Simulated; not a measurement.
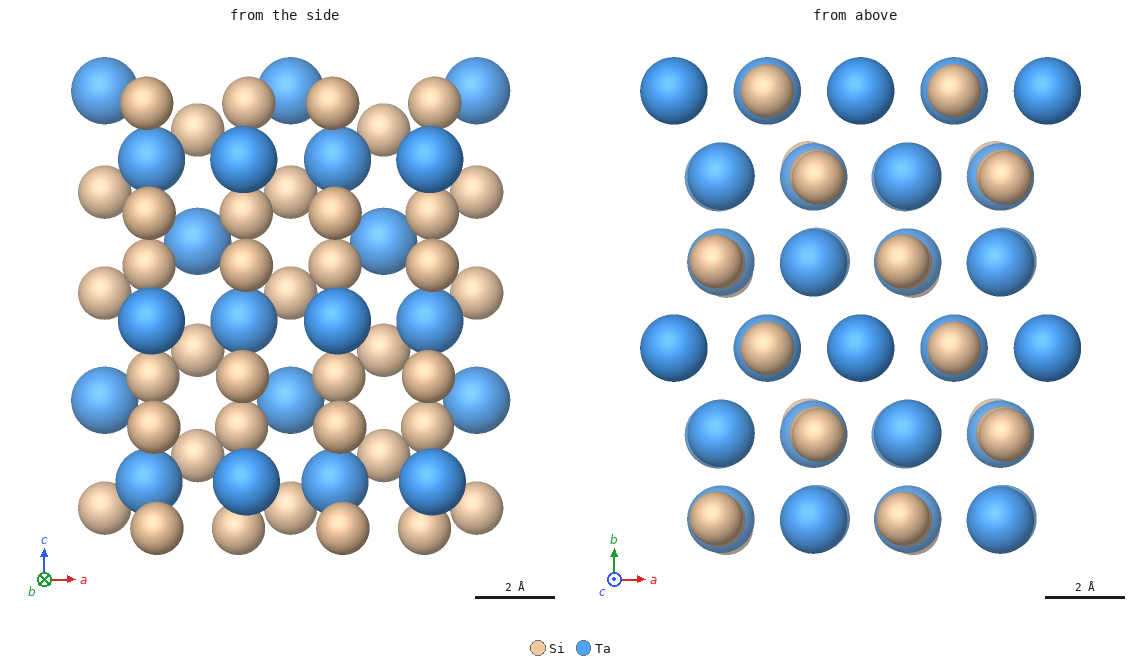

A spheres-only picture of a periodic slab, seen from the side and from above. The surface normal points up in side views; the vacuum is left out. 2×2 cells are drawn in the plane, with atoms at the edges repeated.

The cell holds 9 Ta, 18 Si. The slab was cut from bulk TaSi2 (P6_222).

### What height do the atoms span?

About 11 Å from the lowest to the highest atom.

### Which (hkl) is this?

(1 0 0).

Method: DFT PBEsol, scalar-relativistic, plane waves, PAW; a basis cut at 420 eV, a 7×6×1 grid in reciprocal space, Gaussian smearing of 0.1 eV, no spin polarisation.

### How large is the work function at the top and at the bottom?

3.83 eV at the top and 4.42 eV at the bottom.

The structure comes from a structure as deposited in the Crystallography Open Database, from which, or from its relaxed cell, a slab was cut. The atoms were relaxed in a fixed cell with DFT PBEsol, scalar-relativistic, plane waves, PAW.

Cost: the PBEsol relaxation behind this (27 atoms in its input) took 24 min (wall time) on 4 threads of Intel Xeon at 2.5 GHz (Skylake/Cascade Lake), with a peak memory of 3.1 GiB. The host was shared, and the program was a development build.
